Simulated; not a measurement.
# LuSb (Fm-3m): settings compared, part 2 of 2

Earlier steps stand in the parts before.

## (3) Relaxation of cell and atoms, HSE03

Input file input.yaml:

```yaml
crystal:
  lattice:
    - [0.0, 3.0393308489, 3.0393308489]
    - [3.0393308489, 0.0, 3.0393308489]
    - [3.0393308489, 3.0393308489, 0.0]
  atoms:
    - { symbol: Lu, position: [0.0, 0.0, 0.0] }
    - { symbol: Sb, position: [0.5, 0.5, 0.5] }
hamiltonian:
  xc: { exchange: pbe, correlation: pbe, exx: { coeff: 0.25, omega: 0.3 } }
  pseudopotentials: { kind: paw }
kpoints:
  mp_grid: { grid: [4, 4, 4] }
scf:
  occupations: { method: fermi_dirac, width: 0.05 }
output:
  forces: true
  stress: true
relax:
  f_tol: 0.01
  max_steps: 40
  cell: { stress_tol: 0.05 }
```

Potentials or basis: built-in PAW.

Started as:

```bash
dft run input.yaml --threads 2 --pin off --max-ram 5632MiB --backend cpu --events-out ev --progress --plain --runs-dir out
```

The log of the run:

```text
Warning: RAYON_NUM_THREADS=2 ignored (pool sized by the plan → 2); use --threads N
Engine: dft, x86_64-unknown-linux-gnu
Pseudopotentials: kind: paw
Pseudopotential: Lu, paw, valence charge 25, recommended cutoff 420 eV (normal), Lu.paw
Pseudopotential: Sb, paw, valence charge 15, recommended cutoff 420 eV (normal), Sb.paw
Functional definition: unnamed
  parameter a_1 = 0.25
  parameter omega_1 = 0.3/angstrom
  exchange = pbe_x + (-a_1)*pbe_x_sr(omega_1) + a_1*exact_x_sr(omega_1)
  correlation = pbe_c
Crystal: 2 atoms, lattice volume = 56.152 Å³
Basis set: ecut = 420 eV, 1067 PW (Γ), exchange–correlation on 60×60×60 points (8 copies of the dense FFT grid, shifted against one another)
Bands: 24, of which v1, the nominal top of the filled ones, is band 20 counted from 1 (19 counted from 0)
Symmetry: 48 space group operations
Space group: Fm-3m (ITA 225), of the structure as read, at distance tolerance 3.8e-5 Å
k-points: 8 of 64
Non-local potential: Lu, projectors of the file, l = 0: 3, l = 1: 2, l = 2: 2, l = 3: 3
Non-local potential: Sb, projectors of the file, l = 0: 2, l = 1: 2, l = 2: 2, l = 3: 2
PAW form: soft (Blöchl's): semilocal exchange-correlation on the pseudo side does not see the compensation charge
PAW frozen core: Lu, regenerated for the run's functional, and the local potential with it (the file was generated under x = pbe(κ = 0.804, μ = 0.2195149727645171), c = pbe(β = 0.06672455060314922))
PAW frozen core: Sb, regenerated for the run's functional, and the local potential with it (the file was generated under x = pbe(κ = 0.804, μ = 0.2195149727645171), c = pbe(β = 0.06672455060314922))
PAW one-centre angular grid: Lu, 590 points (default); XC on 96 Gauss nodes
PAW one-centre angular grid: Sb, 590 points (default); XC on 64 Gauss nodes
Initial density: superposition of atomic densities (neutral atoms: chi_scale 0, normalization atom), corrected by the library's trained network
Initial wavefunctions: pseudopotential atomic-orbital guess
Functional: x = pbe(κ = 0.804, μ = 0.2195149727645171), c = pbe(β = 0.06672455060314922), warm-up for x = pbe(κ = 0.804, μ = 0.2195149727645171) + 0.25 (exact − pbe) at short range (hse, ω = 0.3 Å⁻¹), c = pbe(β = 0.06672455060314922)
SCF iter   1: F=—  HF=-21218.862836 eV  |F-HF|=—  |Δ(HF+E_count)|=         —  Δρ=1.27e-3  dr2=3.80e-4  ethr=1.77e-3  ⟨swp⟩=6.0  Hψ=771  notcnv=0
preconditioner: auto → none  [insulator: Δε(μ)=0.685 eV  Ē_g=17.390 eV  σ=0.050 eV  W_gap=1.00  n_scr=14 (ndim 8)  ℏωp=30.5 eV  f_vac=0.000  D(μ)=0.01/eV (n_scr^D=0)]
SCF iter   2: F=—  HF=-21218.863274 eV  |F-HF|=—  |Δ(HF+E_count)|=   4.38e-4  Δρ=9.69e-4  dr2=4.33e-4  ethr=9.50e-7  ⟨swp⟩=5.0  Hψ=712  notcnv=0
SCF iter   3: F=—  HF=-21218.862927 eV  |F-HF|=—  |Δ(HF+E_count)|=   3.47e-4  Δρ=4.20e-4  dr2=4.32e-5  ethr=9.50e-7  ⟨swp⟩=4.0  Hψ=517  notcnv=0
SCF iter   4: F=—  HF=-21218.862982 eV  |F-HF|=—  |Δ(HF+E_count)|=   5.49e-5  Δρ=1.40e-4  dr2=5.12e-6  ethr=1.08e-7  ⟨swp⟩=3.0  Hψ=436  notcnv=0
iter 5 solved again at ethr=3.50e-10 eV; its pass at ethr=1.28e-8 eV (dr2=1.40e-7 eV) is discarded
SCF iter   5: F=—  HF=-21218.862990 eV  |F-HF|=—  |Δ(HF+E_count)|=   8.23e-6  Δρ=2.19e-5  dr2=1.75e-7  ethr=3.50e-10  ⟨swp⟩=5.1  Hψ=955  notcnv=0
eigensolver tolerance schedule calibrated: the retry pair's looser diagonalisation under-reported the residual by θ = 0.20 (0.13/decade); ethr = c·dr2/N_el runs at the constant in force after the calibration composes with the one it found (an armed cap, an earlier calibration), c = 6.1e-2
SCF iter   6: F=—  HF=-21218.862990 eV  |F-HF|=—  |Δ(HF+E_count)|=   2.07e-8  Δρ=4.00e-6  dr2=3.83e-9  ethr=2.66e-10  ⟨swp⟩=4.2  Hψ=516  notcnv=0
SCF iter   7: F=—  HF=-21218.862990 eV  |F-HF|=—  |Δ(HF+E_count)|=  6.84e-10  Δρ=5.15e-7  dr2=1.49e-10  ethr=5.82e-12  ⟨swp⟩=4.0  Hψ=468  notcnv=0
SCF iter   8: F=-21218.862990 eV  HF=-21218.862990 eV  |F-HF|=1.46e-11  |Δ(HF+E_count)|=  2.91e-11  Δρ=1.51e-7  dr2=1.61e-11  ethr=1.00e-12  ⟨swp⟩=3.0  Hψ=385  notcnv=0
SCF 1 converged in 8 iterations: F = -21218.862990 eV  dr2 = 1.61e-11
[... 131 lines left out ...]
Frozen-core exchange: fock
SCF iter   1: F=—  HF=-21223.229861 eV  |F-HF|=—  |Δ(HF+E_count)|=         —  Δρ=3.97e-7  dr2=4.15e-11  ethr=2.45e-11  ⟨swp⟩=13.2  Hψ=688  notcnv=0
preconditioner: auto → none  [insulator: Δε(μ)=0.756 eV  Ē_g=19.828 eV  σ=0.050 eV  W_gap=1.00  n_scr=14 (ndim 8)  ℏωp=30.5 eV  f_vac=0.000  D(μ)=0.00/eV (n_scr^D=0)]
SCF iter   2: F=-21223.229861 eV  HF=-21223.229861 eV  |F-HF|=0.00e0  |Δ(HF+E_count)|=  1.09e-11  Δρ=6.90e-8  dr2=1.37e-12  ethr=1.00e-12  ⟨swp⟩=3.9  Hψ=440  notcnv=0
SCF 13 converged in 2 iterations: F = -21223.229861 eV  dr2 = 1.37e-12
  Residual-converged pass: ⟨swp⟩=5.0  Hψ=726  notcnv=0  max |occ|·‖R‖ = 9.7e-9 eV (tolerance 1.0e-8 eV)  dr2=1.45e-12  dr2_onsite=1.96e-13  max |Δocc| = 4.4e-16
hybrid outer 2: dexx = +1.143e-11 eV, tail = 3.97e-12 eV, Δε = 3.35e-5 eV (about 2.26e-6 eV left of the loop's levels)
relax step   4: F+E_penalty+E_count = -21223.22986070 eV  Δ(F+E_penalty+E_count) = -1.603e-4 eV  max|allowed force component| = 1.052e-29 eV/Å  Δτ_max = 0.0000 Å  P = -0.004 GPa  Ω = 56.496 Å³  stress off target by 3.51e-3 GPa  SCF on the basis re-selected at this cell (its energy is not comparable with the rows above)  (8 SCF iters)
basis re-selected at this cell: Δ(F+E_penalty+E_count) = -1.603e-4 eV, ΔP = -0.001 GPa vs the last step (what re-selecting the basis moved, of the pressure what is left beyond the Pulay correction that the steps carried, after the strain that the cell walked since its last selection, with what the two solves' SCF thresholds leave and, on support functions, any second-order correction that the steps lacked; it is no measure of the basis error at this ecutwfc). This SCF's stress stands 3.51e-3 GPa from its target on what of the cell is left free (relax.cell.stress_tol is 5.00e-2 GPa) and its largest allowed force component is 1.05e-29 eV/Å (relax.f_tol is 1.00e-2 eV/Å): within both
hybrid SCF converged: 2 outer / 8 inner (+0 warm-up), last move |dexx| = 1.14e-11 eV, tail = 3.97e-12 eV
Stability not checked: this state was not tested for a lower state beside it, because the functional holds exact exchange (a hybrid, or Hartree-Fock), whose exchange loop this test does not read (fock_operator; see scf.lower_state_search)
Free energy (F): -21223.229861 eV
Frozen-core exchange: fock
Harris-Foulkes:  -21223.229861 eV  (|F-HF|=0.00e0)
Internal energy: -21223.229801 eV  (E = F + TS)
E sigma→0 (E₀):  -21223.229831 eV
Entropy (-TS):   -0.000059 eV (-0.030 meV/atom)
Fermi energy:    12.279312 eV
--- Per-component energies (eV) ---
  E_band       = -257.557471
  E_kinetic    = 622.102778
  E_local      = -8567.027610  (includes V_loc(G=0)·N_el)
  E_nonlocal   = 927.613861
  E_hartree    = 3667.263800
  E_xc         = -288.933299
  E_vxc        = -285.152095  (∫ρ·V_xc dr)
  E_exx        = -140.112569  (= α·E_x^exact, valence–valence)
  E_paw        = -11873.208115  (= ΣΔE_a)
  E_vpaw       = -9.396888  (= ΣTr[D̂ρ^β])
  E_aug_tail   = 0.000036  (compensation charges beyond the density's cutoff)
  E_ewald      = -5572.603805
  E_core_change = 1.675122  (= ΣΔE_core)
  E_smearing   = -0.000059  (= −TS)
  E_closure    = -0.000000  (closes the sum)
  Σ components = -21223.229861   (vs F -21223.229861, Δ=0.00e0)
--- Forces (eV/Å), atoms counted from 1 ---
  atom   1  Lu     0.00000000    -0.00000000    -0.00000000
  atom   2  Sb     0.00000000    -0.00000000    -0.00000000
  max |Σ_I F_I| component: 9.68e-29 eV/Å
--- Stress (GPa, compression-positive) ---
       -0.003510      -0.000000      -0.000000
       -0.000000      -0.003510      -0.000000
       -0.000000      -0.000000      -0.003510
  P = ⅓ Tr σ = -0.0035 GPa (-0.035 kbar)
--- Band table (eV; the first three rows and the last of 8) ---
  k-point 0: bands = ["-47.4219", "-18.1079", "-18.1079", "-18.0750", "-18.0750", "-18.0750", "-16.7616", "-16.7616", "-16.7616", "0.7460", "4.0178", "4.0178", "4.0178", "4.0192", "4.0428", "4.0428", "4.0428", "12.9300", "12.9300", "12.9300", "13.8002", "13.8002"]
  k-point 1: bands = ["-47.4211", "-18.1290", "-18.1290", "-18.0763", "-18.0730", "-18.0730", "-16.7986", "-16.7385", "-16.7385", "1.4982", "4.0232", "4.0293", "4.0293", "4.0296", "4.0363", "4.0363", "4.0431", "9.2875", "11.0200", "11.0200", "14.4518", "14.6951"]
  k-point 2: bands = ["-47.4203", "-18.1497", "-18.1497", "-18.0779", "-18.0706", "-18.0706", "-16.8350", "-16.7161", "-16.7161", "2.6169", "4.0280", "4.0289", "4.0289", "4.0430", "4.0430", "4.0434", "4.1086", "6.8379", "10.1432", "10.1432", "15.8470", "15.9483"]
  k-point 7: bands = ["-47.4197", "-18.1339", "-18.1062", "-18.0735", "-18.0735", "-18.0670", "-16.8080", "-16.8080", "-16.7550", "2.6707", "4.0263", "4.0286", "4.0286", "4.0320", "4.0371", "4.0371", "4.0705", "9.0832", "9.0832", "9.2217", "14.9286", "15.1937"]
  guard bands above this table: 2 of the run's 24 bands, where the rule asks 3: the bands that hold charge and the lowest empty level above them stay in the table. The solve was not asked for them (output.publish_guard_bands: true or output.eigenvalues: true publishes all)
--- Relaxed structure (3 steps of the walk, 3 accepted, 1 SCFs on fresh bases) ---
  F+E_penalty+E_count = -21223.22986070 eV   max|allowed force component| = 1.052e-29 eV/Å   (the final SCF, on the basis selected at the relaxed cell)
  cell:  # Å, volume = 56.4962 Å³
    - [-2.038148813158236e-34, 3.045531225321849, 3.045531225321849]
    - [3.045531225321849, -1.5286116098686772e-34, 3.045531225321849]
    - [3.045531225321849, 3.045531225321849, -3.821529024671692e-34]
  atoms:
    - { symbol: Lu, position: [6.600719451726749e-37, -4.9505395888719785e-37, -8.25089931471059e-37] }
    - { symbol: Sb, position: [0.5, 0.5, 0.5] }
```

Wall time 40 s (2 threads of Intel Xeon Platinum 8488C (Sapphire Rapids), shared host); peak memory 0.96 GiB.

Results:

```yaml
Free_energy: -21223.2299 eV
Relaxed_volume: 28.25 Å³/atom
Relaxed_cell: a = 4.307 Å, b = 4.307 Å, c = 4.307 Å, α = 60.00°, β = 60.00°, γ = 60.00°
Space_group_after_relaxing: Fm-3m (No. 225)
Energy_gained_by_relaxing: 0.2 meV/atom
Ionic_steps: 4
Pressure_after_relaxing: 0.0 GPa
Band_gap_on_the_k_mesh: none (metal or under the smearing width)
```

The path:
```csv
step,energy change (eV),largest force (eV/Å),volume (Å³)
1,0.0000,0.0000,56.15
2,0.0001,0.0000,56.81
3,-0.0003,0.0000,56.50
4,-0.0005,0.0000,56.50
```

Final structure:
```
Lu Sb
1.0
     0.00000    3.04553    3.04553
     3.04553    0.00000    3.04553
     3.04553    3.04553    0.00000
Lu Sb
1 1
Direct
  0.00000 0.00000 0.00000
  0.50000 0.50000 0.50000
```

Levels at points of the mesh, in eV from the Fermi level:
```
             k point  band 17  band 18  band 19  band 20  band 21  band 22
  (0.00, 0.00, 0.00)    -8.24     0.65     0.65     0.65     1.52     1.52
 (0.00, 0.00, -0.50)    -8.17    -5.44    -2.14    -2.14     3.57     3.67
(0.00, -0.50, -0.50)    -8.24    -3.88    -1.25    -1.25    -0.36     1.93
```

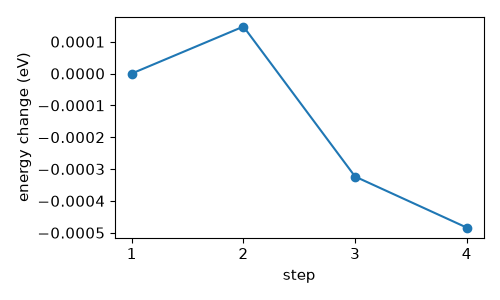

Energy along the run.

Caveat: the k mesh is coarse (spacing up to 0.45 Å⁻¹), so the values aren't converged, least of all with exact exchange; the plane-wave basis is chosen anew once the cell has moved, so the energies of steps on either side of that aren't comparable. Zero-point motion and thermal expansion aren't in these numbers.

## (4) Single point, PBE

Input file input.yaml:

```yaml
crystal:
  lattice:
    - [0.0, 3.0393308489, 3.0393308489]
    - [3.0393308489, 0.0, 3.0393308489]
    - [3.0393308489, 3.0393308489, 0.0]
  atoms:
    - { symbol: Lu, position: [0.0, 0.0, 0.0] }
    - { symbol: Sb, position: [0.5, 0.5, 0.5] }
hamiltonian:
  xc: pbe
  pseudopotentials: { kind: paw }
kpoints:
  mp_grid: { grid: [8, 8, 8] }
scf:
  occupations: { method: gaussian, width: 0.011 }
output:
  forces: true
  stress: true
  eigenvalues: true
  write_density: true
  write_potential: true
  elf: true
  volumetric_format: npy
```

Started as:

```bash
dft run input.yaml --threads 2 --pin off --max-ram 5632MiB --backend cpu --events-out ev --progress --plain --runs-dir out
```

Run time: 1.3 s. Hardware: 2 threads of Intel Xeon Platinum 8488C (Sapphire Rapids), shared host; peak memory 0.41 GiB.

It converged, with:

* Free energy: -21218.9028 eV
* Pressure: 0.5 GPa
* Band gap on the k mesh: none (metal or under the smearing width)

Levels at points of the mesh, in eV from the Fermi level:
```
             k point  band 18  band 19  band 20  band 21  band 22  band 23
  (0.00, 0.00, 0.00)     0.85     0.85     0.85     1.25     1.25     1.25
 (0.00, 0.00, -0.50)    -4.85    -1.81    -1.81     3.17     3.29     3.29
(0.00, -0.50, -0.50)    -3.30    -0.88    -0.88    -0.44     1.66     2.90
```

Axes a, b and c in the maps are those of the conventional cell.

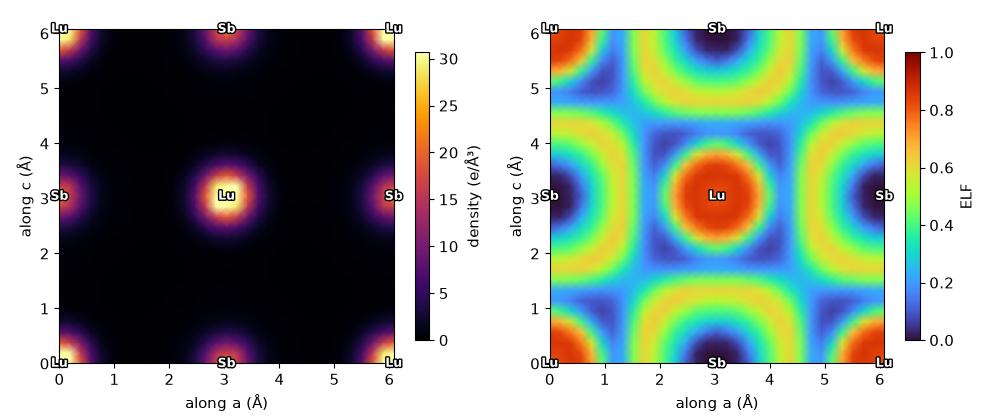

Density (left) and ELF (right) in the ac plane at y = 0.000 (fractional), which holds Lu and Sb. Only atoms in the plane are labelled; the density scale stops at 30.66 e/Å³. Both are smooth pseudo-fields of the valence electrons: close to the nuclei they are not physical.

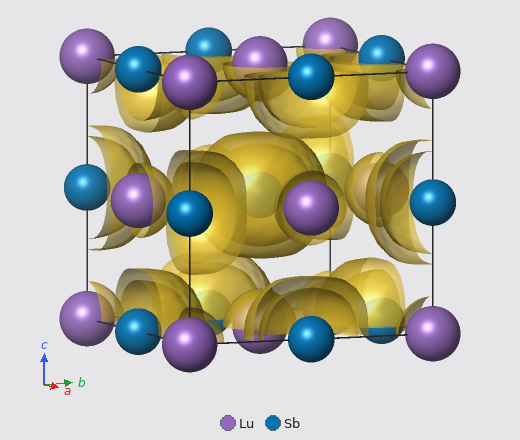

Surface of ELF = 0.56, just under the lower of the main maxima, in one cell; it is cut at the cell's faces.

Maxima of ELF: 0.64 beside Sb, off the lines to its neighbours, 1.4 Å from Sb; 0.62 on the Sb–Lu line, 1.4 Å from Sb.

Spin-orbit coupling is left out, which matters for the levels of Lu, Sb.

## (5) Overview

| task | level | cell | k mesh | smearing | mesh quality | gap on the mesh (eV) | pressure (GPa) | V0 (Å³/atom) |
| --- | --- | --- | --- | --- | --- | --- | --- | --- |
| relaxation of cell and atoms | HSEsol | relaxed | 4 × 4 × 4 | fermi-dirac 0.05 eV | coarse | none | 0.0 | 27.35 |
| relaxation of cell and atoms | HSE03 | relaxed | 4 × 4 × 4 | fermi-dirac 0.05 eV | coarse | none | 0.0 | 28.25 |
| single point | PBE | as given | 8 × 8 × 8 | gaussian 0.011 eV | not flagged | none | 0.5 | - |

Alike in all rows: potentials or basis built-in PAW; no spin polarisation; cutoff (eV) 420.

Caveats: some runs use coarse meshes; the plane-wave basis is chosen anew once the cell has moved, so the energies of steps on either side of that aren't comparable (some runs).

Absolute energies hang on the potentials; compare differences alone.
